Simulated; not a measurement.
# Single-point calculation, with input and output: MgO (part 2 of 2)

Continued. System: MgO (slab, 8 atoms in the cell). Method: DFT, r2SCAN, plane waves, PAW, Ueff = 20 eV on O p, no spin polarisation; cutoff 500 eV, 9×9×1 k-mesh, Gaussian smearing of 0.05 eV. The structure derives from an entry of the Crystallography Open Database. Some settings of this run were made unusual or wrong on purpose.

Geometry of the input (Å; fractional positions):
```
2.9728  0.0000  0.0000
-1.4864  2.5745  0.0000
0.0000  0.0000  25.4956
O  0.3333  0.6667  0.3334
Mg 0.6667  0.3333  0.3810
O  0.0000  0.0000  0.4286
Mg 0.3333  0.6667  0.4762
O  0.6667  0.3333  0.5275
Mg 0.0000  0.0000  0.5715
O  0.3333  0.6667  0.6229
Mg 0.6667  0.3333  0.6687
```

## Log, continued
```
SCF iter   1: F=—  HF=-9966.427573 eV  |F-HF|=—  |Δ(HF+E_count)|=         —  Δρ=1.22e-1  dr2=8.71e1  dr2_τ=2.53e0  ethr=3.10e-3  p=0.000 e·Å  D=3.01e-6 V/Å  ΔV_dip=-0.00 eV  dr2_dipole=3.84e1  V_vac-E_F(+/−)=11.33/11.33 eV  ⟨swp⟩=9.6  Hψ=2517  notcnv=0  defer=1
efield: sawtooth ramp at fractional position 0.9810 (placed from the atoms, in the widest stretch of the axis that holds none; the zero of the levels goes with the place), width 0.0400; the density the first Hamiltonian is built on has a dipole p = 0.000 e·Å; the dipole correction subtracts the counter field D = 3.01e-6 V/Å, which shifts the + side's vacuum level by -0.00 eV against the − side's; the planar-averaged density in the ramp window peaks in size at 5.7e-6 e/Å³
preconditioner: auto → Resta (q_TF=auto, 2.266 Å⁻¹)  ε∞=1.6  [insulator: Δε(μ)=6.452 eV  Ē_g=19.474 eV  σ=0.050 eV  W_gap=1.00  n_scr=18 (ndim 8)  ℏωp=15.0 eV  f_vac=0.540  D(μ)=0.00/eV (n_scr^D=0)  ε∞_Penn≈1.6  vacuum switching on, ρ_ref=2.8e-2 e/Å³]
SCF iter   2: F=—  HF=-10505.526675 eV  |F-HF|=—  |Δ(HF+E_count)|=    5.39e2  Δρ=5.16e-1  dr2=1.74e4  dr2_τ=3.26e1  ethr=3.10e-3  p=3.024 e·Å  D=2.80e0 V/Å  ΔV_dip=-71.50 eV  dr2_dipole=1.80e4  V_vac-E_F(+/−)=-15.53/55.97 eV  ⟨swp⟩=30.5  Hψ=11200  notcnv=0  defer=70  recentre
preconditioner: auto → LDOS  [insulator: Δε(μ)=0.159 eV  Ē_g=14.796 eV  σ=0.050 eV  W_gap=0.83  n_scr=18 (ndim 8)  ℏωp=17.6 eV  f_vac=0.558  D(μ)=1.06/eV (n_scr^D=8)  ε∞_Penn≈2.4  β→1.0]
SCF iter   3: F=—  HF=-9965.972004 eV  |F-HF|=—  |Δ(HF+E_count)|=    5.40e2  Δρ=1.08e-1  dr2=8.02e1  dr2_τ=4.16e-1  ethr=3.10e-3  p=0.037 e·Å  D=3.47e-2 V/Å  ΔV_dip=-0.88 eV  dr2_dipole=3.76e1  V_vac-E_F(+/−)=10.89/11.75 eV  ⟨swp⟩=15.1  Hψ=4547  notcnv=0  defer=47
SCF iter   4: F=—  HF=-9963.525649 eV  |F-HF|=—  |Δ(HF+E_count)|=    2.45e0  Δρ=1.03e-1  dr2=7.23e1  dr2_τ=4.22e-1  ethr=3.10e-3  p=0.131 e·Å  D=1.22e-1 V/Å  ΔV_dip=-3.10 eV  dr2_dipole=3.54e1  V_vac-E_F(+/−)=11.21/14.32 eV  ⟨swp⟩=11.8  Hψ=1730  notcnv=0  defer=36
SCF iter   5: F=—  HF=-9962.579272 eV  |F-HF|=—  |Δ(HF+E_count)|=   9.46e-1  Δρ=7.04e-2  dr2=1.38e1  dr2_τ=3.84e-1  ethr=3.10e-3  p=0.332 e·Å  D=3.08e-1 V/Å  ΔV_dip=-7.86 eV  dr2_dipole=1.12e0  V_vac-E_F(+/−)=7.84/15.70 eV  ⟨swp⟩=9.1  Hψ=1186  notcnv=0  defer=33
SCF iter   6: F=—  HF=-10015.626058 eV  |F-HF|=—  |Δ(HF+E_count)|=    5.30e1  Δρ=2.33e-1  dr2=1.60e3  dr2_τ=6.74e0  ethr=3.10e-3  p=0.681 e·Å  D=6.32e-1 V/Å  ΔV_dip=-16.11 eV  dr2_dipole=9.00e2  V_vac-E_F(+/−)=8.10/24.25 eV  ⟨swp⟩=13.8  Hψ=2160  notcnv=0  defer=55  recentre
SCF iter   7: F=—  HF=-10076.774347 eV  |F-HF|=—  |Δ(HF+E_count)|=    6.11e1  Δρ=3.18e-1  dr2=3.15e3  dr2_τ=9.79e0  ethr=3.10e-3  p=0.911 e·Å  D=8.45e-1 V/Å  ΔV_dip=-21.55 eV  dr2_dipole=1.77e3  V_vac-E_F(+/−)=10.43/32.08 eV  ⟨swp⟩=12.0  Hψ=1944  notcnv=0  defer=50
SCF iter   8: F=—  HF=-9965.379966 eV  |F-HF|=—  |Δ(HF+E_count)|=    1.11e2  Δρ=5.46e-2  dr2=5.42e1  dr2_τ=2.61e0  ethr=3.10e-3  p=0.186 e·Å  D=1.72e-1 V/Å  ΔV_dip=-4.39 eV  dr2_dipole=3.22e1  V_vac-E_F(+/−)=8.95/13.27 eV  ⟨swp⟩=12.3  Hψ=2259  notcnv=0  defer=43
SCF iter   9: F=—  HF=-10008.783468 eV  |F-HF|=—  |Δ(HF+E_count)|=    4.34e1  Δρ=2.28e-1  dr2=1.64e3  dr2_τ=6.57e0  ethr=3.10e-3  p=0.581 e·Å  D=5.39e-1 V/Å  ΔV_dip=-13.74 eV  dr2_dipole=9.68e2  V_vac-E_F(+/−)=5.66/19.45 eV  ⟨swp⟩=11.8  Hψ=2093  notcnv=0  defer=31  recentre
SCF iter  10: F=—  HF=-10053.244142 eV  |F-HF|=—  |Δ(HF+E_count)|=    4.45e1  Δρ=3.19e-1  dr2=3.18e3  dr2_τ=9.75e0  ethr=3.10e-3  p=0.781 e·Å  D=7.24e-1 V/Å  ΔV_dip=-18.45 eV  dr2_dipole=1.86e3  V_vac-E_F(+/−)=8.15/26.70 eV  ⟨swp⟩=9.1  Hψ=1284  notcnv=0  defer=47
SCF iter  11: F=—  HF=-9969.308622 eV  |F-HF|=—  |Δ(HF+E_count)|=    8.39e1  Δρ=9.17e-2  dr2=8.41e1  dr2_τ=8.48e-1  ethr=3.10e-3  p=0.322 e·Å  D=2.99e-1 V/Å  ΔV_dip=-7.62 eV  dr2_dipole=4.13e1  V_vac-E_F(+/−)=5.62/13.17 eV  ⟨swp⟩=9.3  Hψ=1606  notcnv=0  defer=30
SCF iter  12: F=—  HF=-9968.600278 eV  |F-HF|=—  |Δ(HF+E_count)|=   7.08e-1  Δρ=4.89e-2  dr2=4.63e0  dr2_τ=2.13e-1  ethr=3.10e-3  p=0.200 e·Å  D=1.85e-1 V/Å  ΔV_dip=-4.72 eV  dr2_dipole=8.41e-1  V_vac-E_F(+/−)=7.55/12.18 eV  ⟨swp⟩=7.9  Hψ=1044  notcnv=0  defer=33
SCF iter  13: F=—  HF=-9969.219263 eV  |F-HF|=—  |Δ(HF+E_count)|=   6.19e-1  Δρ=4.77e-2  dr2=6.92e0  dr2_τ=2.38e-1  ethr=3.10e-3  p=0.071 e·Å  D=6.62e-2 V/Å  ΔV_dip=-1.69 eV  dr2_dipole=1.07e0  V_vac-E_F(+/−)=10.34/12.03 eV  ⟨swp⟩=7.4  Hψ=1059  notcnv=0  defer=30
SCF iter  14: F=—  HF=-9969.169505 eV  |F-HF|=—  |Δ(HF+E_count)|=   4.98e-2  Δρ=3.82e-2  dr2=2.18e0  dr2_τ=9.41e-2  ethr=3.10e-3  p=0.040 e·Å  D=3.67e-2 V/Å  ΔV_dip=-0.94 eV  dr2_dipole=6.46e-2  V_vac-E_F(+/−)=11.08/12.04 eV  ⟨swp⟩=3.8  Hψ=758  notcnv=0  defer=31
SCF iter  15: F=—  HF=-9969.260431 eV  |F-HF|=—  |Δ(HF+E_count)|=   9.09e-2  Δρ=5.03e-2  dr2=1.74e1  dr2_τ=3.70e-1  ethr=3.10e-3  p=0.269 e·Å  D=2.50e-1 V/Å  ΔV_dip=-6.36 eV  dr2_dipole=7.96e0  V_vac-E_F(+/−)=5.31/11.68 eV  ⟨swp⟩=8.2  Hψ=1285  notcnv=0  defer=35  recentre
SCF iter  16: F=—  HF=-9969.352565 eV  |F-HF|=—  |Δ(HF+E_count)|=   9.21e-2  Δρ=2.81e-2  dr2=3.98e0  dr2_τ=3.47e-1  ethr=3.10e-3  p=0.231 e·Å  D=2.15e-1 V/Å  ΔV_dip=-5.47 eV  dr2_dipole=2.64e0  V_vac-E_F(+/−)=7.26/12.74 eV  ⟨swp⟩=6.7  Hψ=859  notcnv=0  defer=32
SCF iter  17: F=—  HF=-9969.139988 eV  |F-HF|=—  |Δ(HF+E_count)|=   2.13e-1  Δρ=2.00e-2  dr2=1.34e0  dr2_τ=1.07e-1  ethr=3.10e-3  p=0.426 e·Å  D=3.95e-1 V/Å  ΔV_dip=-10.07 eV  dr2_dipole=5.66e-1  V_vac-E_F(+/−)=5.37/15.44 eV  ⟨swp⟩=6.3  Hψ=1005  notcnv=0  defer=28
SCF iter  18: F=—  HF=-9968.851560 eV  |F-HF|=—  |Δ(HF+E_count)|=   2.88e-1  Δρ=1.88e-2  dr2=7.22e-1  dr2_τ=3.97e-2  ethr=2.10e-3  p=0.465 e·Å  D=4.32e-1 V/Å  ΔV_dip=-11.00 eV  dr2_dipole=6.48e-2  V_vac-E_F(+/−)=5.90/16.90 eV  ⟨swp⟩=5.7  Hψ=845  notcnv=0  defer=28
SCF iter  19: F=—  HF=-9969.313639 eV  |F-HF|=—  |Δ(HF+E_count)|=   4.62e-1  Δρ=3.08e-2  dr2=1.29e1  dr2_τ=1.20e-1  ethr=1.13e-3  p=0.449 e·Å  D=4.16e-1 V/Å  ΔV_dip=-10.61 eV  dr2_dipole=6.85e0  V_vac-E_F(+/−)=5.31/15.93 eV  ⟨swp⟩=7.2  Hψ=1050  notcnv=0  defer=34  recentre
SCF iter  20: F=—  HF=-9969.139247 eV  |F-HF|=—  |Δ(HF+E_count)|=   1.74e-1  Δρ=1.36e-2  dr2=2.61e-1  dr2_τ=4.13e-2  ethr=1.13e-3  p=0.434 e·Å  D=4.02e-1 V/Å  ΔV_dip=-10.25 eV  dr2_dipole=2.40e-2  V_vac-E_F(+/−)=5.66/15.91 eV  ⟨swp⟩=4.7  Hψ=810  notcnv=0  defer=28
SCF iter  21: F=—  HF=-9969.165349 eV  |F-HF|=—  |Δ(HF+E_count)|=   2.61e-2  Δρ=7.69e-3  dr2=8.02e-2  dr2_τ=2.43e-1  ethr=4.08e-4  p=0.448 e·Å  D=4.15e-1 V/Å  ΔV_dip=-10.58 eV  dr2_dipole=2.17e-2  V_vac-E_F(+/−)=5.05/15.63 eV  ⟨swp⟩=6.1  Hψ=918  notcnv=0  defer=29
SCF iter  22: F=—  HF=-9969.165117 eV  |F-HF|=—  |Δ(HF+E_count)|=   2.32e-4  Δρ=5.30e-3  dr2=5.76e-2  dr2_τ=2.95e-2  ethr=1.25e-4  p=0.450 e·Å  D=4.17e-1 V/Å  ΔV_dip=-10.64 eV  dr2_dipole=2.45e-2  V_vac-E_F(+/−)=5.13/15.77 eV  ⟨swp⟩=4.2  Hψ=832  notcnv=0  defer=30
SCF iter  23: F=—  HF=-9969.170677 eV  |F-HF|=—  |Δ(HF+E_count)|=   5.56e-3  Δρ=3.95e-3  dr2=4.41e-2  dr2_τ=7.45e-3  ethr=8.99e-5  p=0.452 e·Å  D=4.19e-1 V/Å  ΔV_dip=-10.70 eV  dr2_dipole=2.31e-2  V_vac-E_F(+/−)=5.09/15.79 eV  ⟨swp⟩=2.9  Hψ=602  notcnv=0  defer=27
SCF iter  24: F=—  HF=-9969.181736 eV  |F-HF|=—  |Δ(HF+E_count)|=   1.11e-2  Δρ=2.79e-3  dr2=1.40e-1  dr2_τ=2.17e-3  ethr=6.89e-5  p=0.449 e·Å  D=4.16e-1 V/Å  ΔV_dip=-10.61 eV  dr2_dipole=8.60e-2  V_vac-E_F(+/−)=5.17/15.78 eV  ⟨swp⟩=3.5  Hψ=610  notcnv=0  defer=30  recentre
SCF iter  25: F=—  HF=-9969.186076 eV  |F-HF|=—  |Δ(HF+E_count)|=   4.34e-3  Δρ=1.78e-3  dr2=3.60e-2  dr2_τ=4.53e-4  ethr=6.89e-5  p=0.453 e·Å  D=4.20e-1 V/Å  ΔV_dip=-10.71 eV  dr2_dipole=2.15e-2  V_vac-E_F(+/−)=5.08/15.79 eV  ⟨swp⟩=2.3  Hψ=571  notcnv=0  defer=26
SCF iter  26: F=—  HF=-9969.187521 eV  |F-HF|=—  |Δ(HF+E_count)|=   1.44e-3  Δρ=8.53e-4  dr2=6.60e-3  dr2_τ=6.90e-5  ethr=5.62e-5  p=0.452 e·Å  D=4.19e-1 V/Å  ΔV_dip=-10.67 eV  dr2_dipole=3.77e-3  V_vac-E_F(+/−)=5.11/15.79 eV  ⟨swp⟩=2.6  Hψ=622  notcnv=0  defer=27
SCF iter  27: F=—  HF=-9969.187922 eV  |F-HF|=—  |Δ(HF+E_count)|=   4.01e-4  Δρ=4.20e-4  dr2=1.42e-3  dr2_τ=3.12e-5  ethr=1.03e-5  p=0.451 e·Å  D=4.18e-1 V/Å  ΔV_dip=-10.66 eV  dr2_dipole=9.03e-4  V_vac-E_F(+/−)=5.12/15.78 eV  ⟨swp⟩=2.5  Hψ=648  notcnv=0  defer=26
SCF iter  28: F=—  HF=-9969.188167 eV  |F-HF|=—  |Δ(HF+E_count)|=   2.45e-4  Δρ=5.22e-4  dr2=7.39e-3  dr2_τ=3.76e-5  ethr=2.22e-6  p=0.451 e·Å  D=4.18e-1 V/Å  ΔV_dip=-10.66 eV  dr2_dipole=4.68e-3  V_vac-E_F(+/−)=5.12/15.79 eV  ⟨swp⟩=2.0  Hψ=578  notcnv=0  defer=26  recentre
SCF iter  29: F=—  HF=-9969.188196 eV  |F-HF|=—  |Δ(HF+E_count)|=   2.99e-5  Δρ=1.65e-4  dr2=6.93e-5  dr2_τ=3.65e-6  ethr=2.22e-6  p=0.452 e·Å  D=4.19e-1 V/Å  ΔV_dip=-10.69 eV  dr2_dipole=3.33e-5  V_vac-E_F(+/−)=5.11/15.80 eV  ⟨swp⟩=1.9  Hψ=497  notcnv=0  defer=26
SCF iter  30: F=—  HF=-9969.188238 eV  |F-HF|=—  |Δ(HF+E_count)|=   4.13e-5  Δρ=9.92e-5  dr2=3.69e-5  dr2_τ=1.12e-6  ethr=1.08e-7  p=0.452 e·Å  D=4.19e-1 V/Å  ΔV_dip=-10.69 eV  dr2_dipole=2.10e-5  V_vac-E_F(+/−)=5.11/15.80 eV  ⟨swp⟩=2.2  Hψ=677  notcnv=0  defer=26
SCF iter  31: F=—  HF=-9969.188260 eV  |F-HF|=—  |Δ(HF+E_count)|=   2.24e-5  Δρ=1.13e-4  dr2=2.22e-4  dr2_τ=1.59e-6  ethr=5.77e-8  p=0.452 e·Å  D=4.19e-1 V/Å  ΔV_dip=-10.69 eV  dr2_dipole=1.37e-4  V_vac-E_F(+/−)=5.11/15.81 eV  ⟨swp⟩=2.0  Hψ=573  notcnv=0  defer=26  recentre
SCF iter  32: F=—  HF=-9969.188267 eV  |F-HF|=—  |Δ(HF+E_count)|=   6.64e-6  Δρ=3.70e-5  dr2=2.47e-6  dr2_τ=1.62e-7  ethr=5.77e-8  p=0.452 e·Å  D=4.19e-1 V/Å  ΔV_dip=-10.69 eV  dr2_dipole=7.95e-7  V_vac-E_F(+/−)=5.11/15.80 eV  ⟨swp⟩=1.7  Hψ=494  notcnv=0  defer=26
SCF iter  33: F=—  HF=-9969.188269 eV  |F-HF|=—  |Δ(HF+E_count)|=   2.56e-6  Δρ=2.71e-5  dr2=1.89e-6  dr2_τ=9.10e-8  ethr=3.85e-9  p=0.452 e·Å  D=4.19e-1 V/Å  ΔV_dip=-10.69 eV  dr2_dipole=5.89e-7  V_vac-E_F(+/−)=5.12/15.80 eV  ⟨swp⟩=2.5  Hψ=647  notcnv=0  defer=26
SCF iter  34: F=—  HF=-9969.188270 eV  |F-HF|=—  |Δ(HF+E_count)|=   3.05e-7  Δρ=1.93e-5  dr2=2.80e-6  dr2_τ=3.74e-8  ethr=2.96e-9  p=0.452 e·Å  D=4.19e-1 V/Å  ΔV_dip=-10.69 eV  dr2_dipole=1.42e-6  V_vac-E_F(+/−)=5.11/15.80 eV  ⟨swp⟩=2.0  Hψ=535  notcnv=0  defer=26
SCF iter  35: F=—  HF=-9969.188271 eV  |F-HF|=—  |Δ(HF+E_count)|=   8.54e-7  Δρ=1.19e-5  dr2=4.64e-7  dr2_τ=1.70e-8  ethr=2.96e-9  p=0.452 e·Å  D=4.19e-1 V/Å  ΔV_dip=-10.69 eV  dr2_dipole=1.38e-7  V_vac-E_F(+/−)=5.11/15.80 eV  ⟨swp⟩=2.0  Hψ=565  notcnv=0  defer=26
SCF iter  36: F=—  HF=-9969.188271 eV  |F-HF|=—  |Δ(HF+E_count)|=   4.66e-7  Δρ=5.36e-6  dr2=8.13e-7  dr2_τ=5.40e-9  ethr=7.26e-10  p=0.452 e·Å  D=4.19e-1 V/Å  ΔV_dip=-10.69 eV  dr2_dipole=5.25e-7  V_vac-E_F(+/−)=5.11/15.80 eV  ⟨swp⟩=2.3  Hψ=597  notcnv=0  defer=26
SCF iter  37: F=—  HF=-9969.188271 eV  |F-HF|=—  |Δ(HF+E_count)|=   1.49e-8  Δρ=3.88e-6  dr2=4.67e-7  dr2_τ=1.45e-9  ethr=7.26e-10  p=0.452 e·Å  D=4.19e-1 V/Å  ΔV_dip=-10.69 eV  dr2_dipole=2.97e-7  V_vac-E_F(+/−)=5.11/15.80 eV  ⟨swp⟩=1.0  Hψ=454  notcnv=0  defer=26
SCF iter  38: F=-9969.188271 eV  HF=-9969.188271 eV  |F-HF|=2.84e-8  |Δ(HF+E_count)|=   6.97e-8  Δρ=1.94e-6  dr2=8.73e-9  dr2_τ=7.66e-10  ethr=1.56e-10  p=0.452 e·Å  D=4.19e-1 V/Å  ΔV_dip=-10.69 eV  dr2_dipole=3.60e-9  V_vac-E_F(+/−)=5.11/15.80 eV  ⟨swp⟩=24.7  Hψ=3843  notcnv=0
SCF 1 converged in 38 iterations: F = -9969.188271 eV  dr2 = 8.73e-9
  greatest PAW one-centre occupation: 1.000 electrons in one spin orbital (limit 2), on the Mg atom at site 5 (counted from 0), in its partial waves of l = 0
```

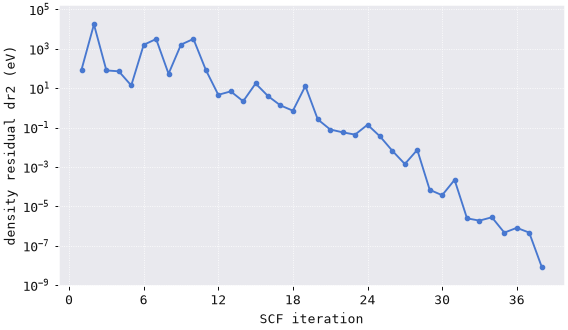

Fig. 1: Convergence of the self-consistent field: density residual dr2 against the SCF iteration. The residual falls unevenly and jumps up by a factor of two or more 8 times on the way down.

```
SCF converged after 38 iterations
Free energy (F): -9969.188271 eV
Harris-Foulkes:  -9969.188271 eV  (|F-HF|=2.84e-8)
Internal energy: -9969.181959 eV  (E = F + TS)
E sigma→0 (E₀):  -9969.185115 eV
Entropy (-TS):   -0.006312 eV (-0.789 meV/atom)
Fermi energy:    -3.322093 eV
Dipole field:    D = 0.419172 V/Å  (p = 0.452029 e·Å, saw-weighted, corrected)
Work function:   Φ+ = 5.1152 eV   Φ− = 15.8023 eV
Levels:          The Fermi level and band energies are counted from a zero that moves with the ramp; work functions are not
--- Per-component energies (eV) ---
  E_band       = -2131.006402
  E_kinetic    = 1035.698655
  E_local      = -84788.232016  (includes V_loc(G=0)·N_el)
  E_nonlocal   = 577.500994
  E_hartree    = 41059.241403
  E_xc         = -408.750697
  E_vxc        = -591.001947  (∫ρ·V_xc dr)
  E_hubbard    = 15.444172  (on-site DFT+U / exact-exchange correction)
  E_vhub       = -190.798532  (the Hubbard potential's part of the band-sum identity)
  E_paw        = -1831.080986  (= ΣΔE_a)
  E_vpaw       = -328.142175  (= ΣTr[D̂ρ^β])
  E_aug_tail   = 0.004436  (compensation charges beyond the density's cutoff)
  E_vtau       = 39.376390  (kinetic-family band-sum trace: ∫τ·v_τ [+ j·A + Jᵃ·Aᵃ] dr)
  E_efield     = 0.094739  (sawtooth field / dipole correction)
  E_vefield    = -3.891360  (∫n·V_field dr)
  E_ewald      = 34371.129937
  E_core_change = -0.232596  (= ΣΔE_core)
  E_smearing   = -0.006312  (= −TS)
  E_closure    = -0.000000  (closes the sum)
  Σ components = -9969.188271   (vs F -9969.188271, Δ=0.00e0)
--- Forces (eV/Å), atoms counted from 1 ---
  atom   1  O      0.00000000     0.00000000     3.13894140
  atom   2  Mg    -0.00000000     0.00000000    -3.79968791
  atom   3  O      0.00000000    -0.00000000     2.81843418
  atom   4  Mg    -0.00000000     0.00000000    -1.67545685
  atom   5  O      0.00000000    -0.00000000     0.44227884
  atom   6  Mg    -0.00000000     0.00000000    -0.38605047
  atom   7  O      0.00000000     0.00000000     0.33951609
  atom   8  Mg    -0.00000000     0.00000000    -0.87796159
  max |Σ_I F_I| component: 1.37e-5 eV/Å
--- Band table (eV; the first three rows and the last of 12) ---
  k-point 0: bands = ["-82.0258", "-80.5663", "-79.3771", "-76.1875", "-47.0979", "-47.0979", "-47.0839", "-45.6509", "-45.6110", "-45.6110", "-44.4433", "-44.4286", "-44.4286", "-41.2465", "-41.2465", "-41.2375", "-21.9230", "-20.7104", "-18.6209", "-15.7507", "-15.5040", "-13.6396", "-13.4387", "-13.4387", "-12.3632", "-12.3632", "-11.4851", "-10.1808", "-10.1808", "-8.0291", "-5.7290", "-2.8487", "-2.8487", "0.8390", "2.1611", "2.9725", "3.8130", "5.3276", "5.7065", "8.3467"]
  k-point 1: bands = ["-82.0254", "-80.5663", "-79.3768", "-76.1869", "-47.1060", "-47.1001", "-47.0839", "-45.6515", "-45.6204", "-45.6137", "-44.4435", "-44.4375", "-44.4311", "-41.2561", "-41.2489", "-41.2375", "-21.8301", "-20.6372", "-18.5419", "-15.6723", "-15.4490", "-13.8671", "-13.5838", "-13.5301", "-12.7069", "-12.4524", "-11.4647", "-10.5371", "-10.2709", "-7.9831", "-5.4667", "-3.1699", "-2.9171", "1.1725", "2.4823", "3.2875", "4.1818", "5.7213", "5.9618", "8.1450"]
  k-point 2: bands = ["-82.0249", "-80.5671", "-79.3766", "-76.1860", "-47.1264", "-47.1056", "-47.0837", "-45.6535", "-45.6438", "-45.6206", "-44.4607", "-44.4436", "-44.4373", "-41.2805", "-41.2550", "-41.2373", "-21.5762", "-20.4294", "-18.3193", "-15.5028", "-15.3094", "-14.7769", "-13.7539", "-13.7210", "-13.4223", "-12.6713", "-11.5253", "-11.3101", "-10.4921", "-7.8696", "-4.6741", "-3.9435", "-3.0858", "2.0366", "3.3567", "4.0228", "5.1098", "6.0461", "6.7439", "7.2414"]
  k-point 11: bands = ["-82.0248", "-80.5696", "-79.3764", "-76.1812", "-47.1493", "-47.1476", "-47.0829", "-45.6731", "-45.6710", "-45.6548", "-44.4859", "-44.4850", "-44.4445", "-41.3103", "-41.3021", "-41.2357", "-20.7752", "-19.7678", "-17.6071", "-15.8235", "-15.7932", "-15.4882", "-14.9641", "-14.5960", "-14.1377", "-13.7983", "-12.3624", "-12.1908", "-11.4955", "-7.5593", "-4.7858", "-4.6218", "0.2407", "1.9823", "2.3189", "6.9078", "7.3139", "7.6368", "7.8812", "8.3295"]
Occupation matrices written to [file]
```

## What the run reported

```tsv
quantity	value
outcome	converged
electrons treated	64
free energy	−9969.1883 eV
Fermi energy	−3.322 eV
gap on the k-point mesh	none (metallic)
largest force (length of the vector)	3.800 eV/Å
wall time	41 s (CPU time 80 s)
peak memory	0.86 GiB
```

## What went wrong

This input holds a deliberate fault: an enormous or negative U (`hamiltonian.hubbard`). Such a U lies far outside the physical range. The program still converged; that alone doesn't make its numbers results for the intended system.
